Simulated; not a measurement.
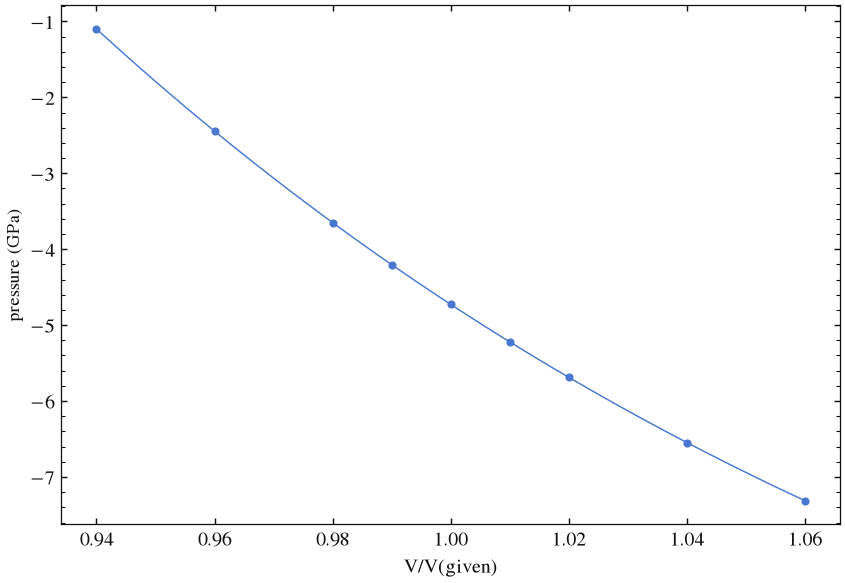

The plot gives the computed pressure against V/V(given).

Calculation: periodic Kohn-Sham DFT of a crystal at fixed atoms, scaled to the stated factor times the given cell; pressure positive in compression, energy less spherical unpolarised free atoms. Level: LDA.

For which of these solids was it computed?
A. AgPt₃, Pm-3m (No. 221), 14.8 Å³/atom
B. Li₂S, Fm-3m (No. 225), 15.5 Å³/atom
C. CaSi₂, P-3m1 (No. 164), 22.3 Å³/atom

C, CaSi₂: pressure from −7.313 GPa to −1.098 GPa. The others give: AgPt₃, pressure from −11.3 GPa to 14.8 GPa; Li₂S, pressure from −4.196 GPa to −0.566 GPa.

For AgPt₃, limits of the calculation: field gradient without spin-orbit coupling on heavy atoms; no gap: field gradients move with the k mesh; no spin-orbit coupling on heavy atoms.

For CaSi₂, limits of the calculation: PAW files made with PBE; no gap: field gradients move with the k mesh; the volumes run don't bracket the minimum of the energy, so any equilibrium value is extrapolated; shape and atomic fractions are frozen while scaling, which makes layered, chain and framework solids too stiff.

For Li₂S, limits of the calculation: the volumes run don't bracket the minimum of the energy, so any equilibrium value is extrapolated.

Time and hardware: 18 timed runs behind this (inputs of 3 to 4 atoms) needed 2.1 to 35 s of wall time each (median 6.1 s), on one thread of Arm Neoverse V1 or Arm Neoverse V2. Launch command: `dft run input.yaml --threads 1 --pin off --max-ram 4096MiB --backend cpu --events-out ev --progress --plain --runs-dir out`. The hosts were shared, and the program was a development build.
